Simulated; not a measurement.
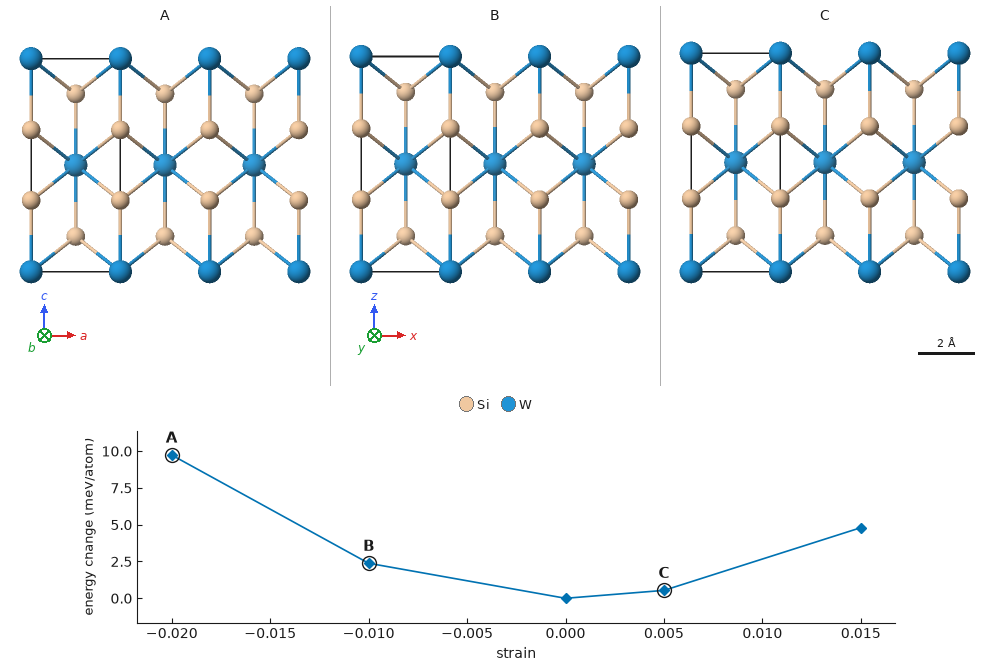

Energy scan for solid Si2W (I4/mmm), in which the cell is strained along z alone, with the atoms kept at their fractional coordinates. x, y and z are the Cartesian axes of the input. The lettered frames are marked on the plot. Style: ball-and-stick. Shown: the conventional cell (2 times the calculation's cell), repeated 3 × 2 × 1 with one cell outlined, along the b axis. Lengths and directions refer to the drawn axes.

Level of theory: DFT PBE, scalar-relativistic, plane waves, PAW. Set-up: plane-wave cutoff 420 eV; k-point mesh 20 × 20 × 20; occupations gaussian; smearing width 0.15 eV; no spin polarisation. Energies (free energies at the smearing named) are counted from the relaxed crystal.

Question: Read off the main features of the energy profile.

Answer: The lowest computed point lies at the strain 0.00 (0.0 meV/atom). The curvature at zero strain, (1/V) d²E/dε², is about 530 GPa; it is C₃₃ with clamped ions. The distortion keeps the space group I4/mmm. At the strain −0.02 the cell of the drawing goes c 7.867 → 7.709 Å.

Run times: 5 of the runs behind this (PBE single point; inputs of 3 atoms) needed 13 to 17 s of wall time each (median 15 s), on one thread of Intel Xeon 6975P-C (Granite Rapids). The hosts were shared, so the times are rough. The program was a development build.
